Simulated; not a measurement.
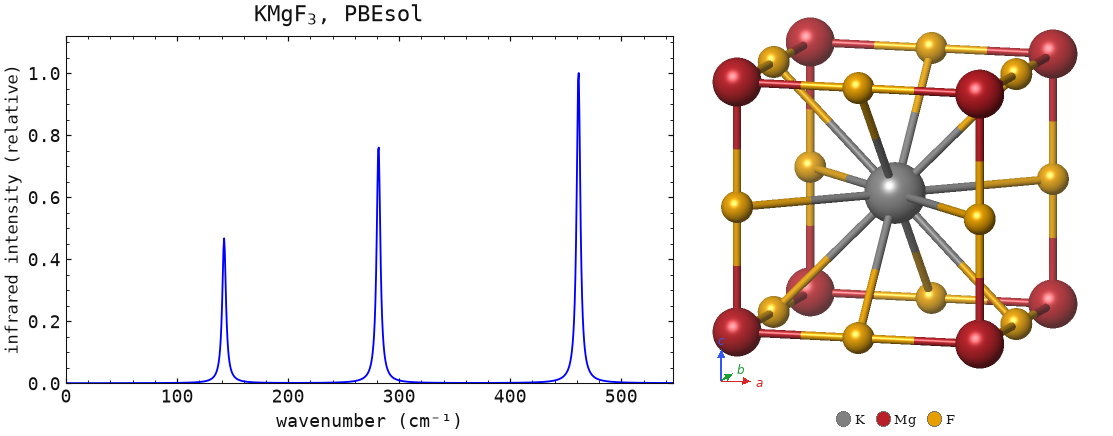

The plot gives the computed infrared spectrum of the zone-centre phonons for KMgF₃, space group Pm-3m (No. 221). Lines are broadened by Lorentzians of 4 cm⁻¹ full width; the spectrum is scaled to its strongest line. These are zero-field (TO) frequencies; inactive modes don't show. The conventional cell is drawn beside the plot.

The given structure:
```
K Mg F
1.0
     3.99170    0.00000    0.00000
     0.00000    3.99170    0.00000
     0.00000    0.00000    3.99170
K Mg F
1 1 3
Direct
  0.50000 0.50000 0.50000
  0.00000 0.00000 0.00000
  0.50000 0.00000 0.00000
  0.00000 0.50000 0.00000
  0.00000 0.00000 0.50000
```

Computed with an electronic-structure code: perturbation theory at the zone centre of a relaxed insulator, optical modes (intensities summed over a level), dielectric tensors and Born charges, a negative frequency is imaginary, spin-unpolarised plane waves. Level: PBEsol.

- periodic directions: 3
- potentials: PAW
- wave cutoff: 420 eV
- k mesh: 6×6×6

Which are the strongest infrared lines?

The strongest infrared line is at 461.4 cm⁻¹, followed by 281.3 (76 % of it) and 142.3 (46 % of it).

Timing: the PBEsol phonon run behind this took 39 s on 2 threads of AMD EPYC 7R13 (Zen 3). Command: `dft run input.yaml --threads 2 --pin off --max-ram 29491MiB --backend cpu --events-out ev --progress --plain --runs-dir out`. The host was shared with other jobs. The program was a development build.
